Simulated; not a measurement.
Consider this structure.

```yaml
crystal:
  lattice:
    - [4.06612, 0.00000, 0.00000]
    - [-2.03306, 3.52136, 0.00000]
    - [0.00000, 0.00000, 11.03601]
  atoms:
    - { symbol: Ge, position: [0.00000, 0.00000, 0.97745] }
    - { symbol: Ge, position: [0.00000, 0.00000, 0.47745] }
    - { symbol: Ge, position: [0.33333, 0.66667, 0.91485] }
    - { symbol: Ge, position: [0.66667, 0.33333, 0.41485] }
```

> What would you see if this were drawn?

The element is germanium. Space group P6_3mc (No. 186), lattice primitive hexagonal. The cell holds four atoms. The Ge atoms are each bonded to three Ge in a trigonal pyramidal arrangement at 2.45 Å. The contacts within bonding distance build Ge layers parallel to (001).

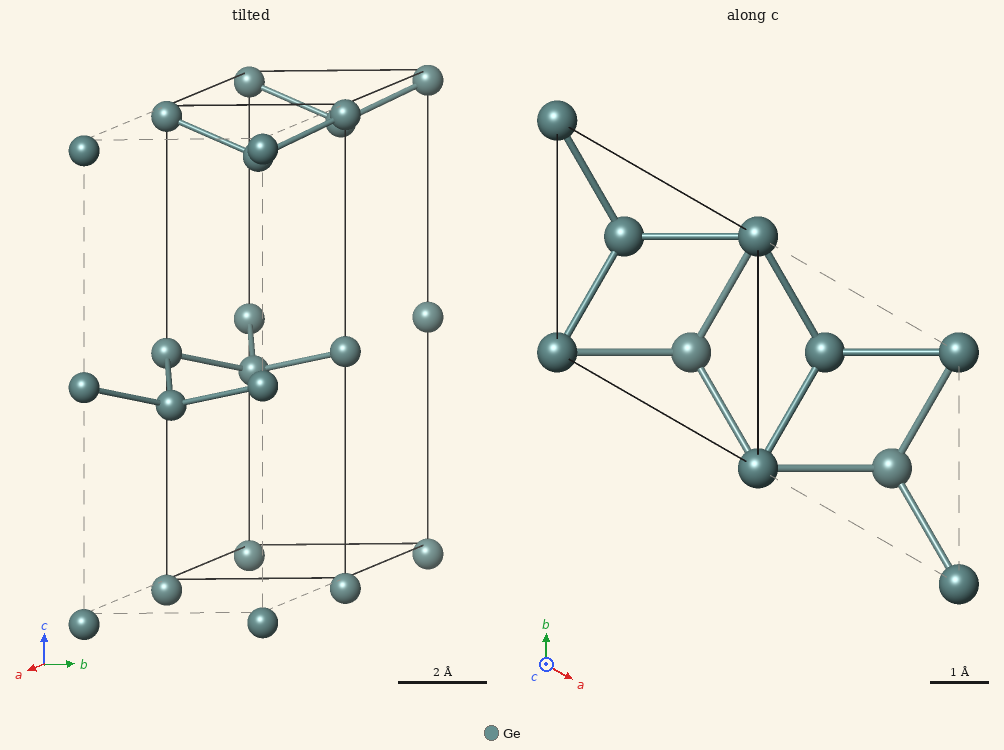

This ball-and-stick model is shown slightly off an axis and along the c axis. Solid lines give the conventional unit cell, repeated here 2×1×1 times.

Origin of the cell: a structure listed in the Materials Project. The cell was then strained or its atoms displaced on purpose. It was run through an electronic-structure code as a DFT input.

Cost: the LDA single point behind this (4 atoms in its input) took 37 s of wall time on one thread (processor not recorded). The command was `dft run input.yaml --threads 1 --pin off --max-ram 1331MiB --backend cpu --events-out ev --progress --plain --runs-dir out`. The program was a development build.
